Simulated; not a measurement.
The calculation's input:

```
crystal:
  lattice:
    - [5.8769161223, 0.0, 0.0]
    - [-2.9384580611, 5.0895586578, 0.0]
    - [0.0, 0.0, 26.181051022]
  atoms:
    - { symbol: Ti, position: [0.3333333333, 0.1666666667, 0.305564509] }
    - { symbol: Ti, position: [0.3333333333, 0.6666666667, 0.305564509] }
    - { symbol: Ti, position: [0.8333333333, 0.1666666667, 0.305564509] }
    - { symbol: Ti, position: [0.8333333333, 0.6666666667, 0.305564509] }
    - { symbol: Ti, position: [0.1666666667, 0.3333333333, 0.3943813027] }
    - { symbol: Ti, position: [0.1666666667, 0.8333333333, 0.3943813027] }
    - { symbol: Ti, position: [0.6666666667, 0.3333333333, 0.3943813027] }
    - { symbol: Ti, position: [0.6666666667, 0.8333333333, 0.3943813027] }
    - { symbol: Ti, position: [0.3300867874, 0.1701189684, 0.4878375413] }
    - { symbol: Ti, position: [0.3292485306, 0.6580920585, 0.4873231444] }
    - { symbol: Ti, position: [0.8419253434, 0.1711585943, 0.4872739794] }
    - { symbol: Ti, position: [0.833047648, 0.6670908717, 0.4831939052] }
    - { symbol: Ti, position: [0.1667153662, 0.3332606818, 0.5832911701] }
    - { symbol: Ti, position: [0.155918908, 0.823824288, 0.5680661469] }
    - { symbol: Ti, position: [0.6756075696, 0.3436590601, 0.5680789943] }
    - { symbol: Ti, position: [0.6709827324, 0.8296816458, 0.5678008444] }
basis:
  ecutwfc: 420
kpoints:
  mp_grid: { grid: [4, 4, 1] }
hamiltonian:
  xc: pbe
scf:
  occupations: { method: gaussian, width: 0.1 }
output:
  forces: true
  eigenvalues: true
  write_density: true
  volumetric_format: npy
efield:
  axis: 3
  dipole_correction: true
  ramp_width: 0.04
```

Run with:

```sh
dft run input.yaml --threads 4 --pin off --max-ram 10240MiB --backend cpu --events-out ev --progress --plain --runs-dir out
```

Not relaxed (largest force component 0.8 eV/Å); computed without spin polarisation.

Theory: DFT PBE, scalar-relativistic, plane waves, PAW.

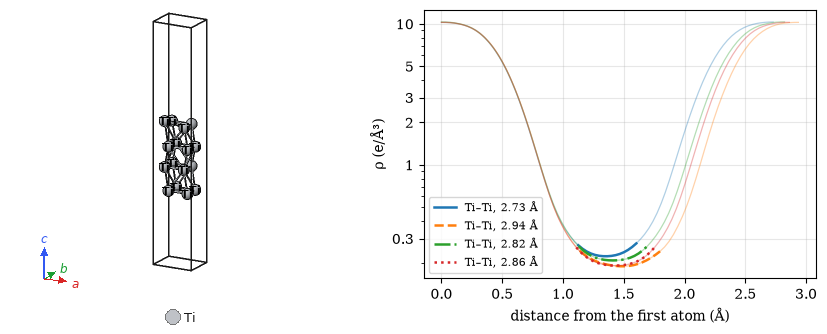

Ti (slab). Valence electron density along straight lines between neighbouring atoms. Thin, pale parts lie inside the atomic spheres. The structure is drawn too.

Core electrons are frozen (PAW), and the valence fields are smoothed inside the atomic spheres.

> Compare the contacts.

Ti–Ti (2.73 Å): ρ is about 0.23 e/Å³ halfway.
Ti–Ti (2.94 Å): ρ is about 0.19 e/Å³ halfway.
Ti–Ti (2.82 Å): the density is about 0.21 e/Å³ at the midpoint.
Ti–Ti (2.86 Å): ρ at the midpoint is about 0.19 e/Å³.

Cost: the PBE single point behind this (16 atoms in its input) took 27 s of wall time on 4 threads of Arm Neoverse V1, with a peak memory of 2 GiB. The host was shared with other jobs. The program was a development build.
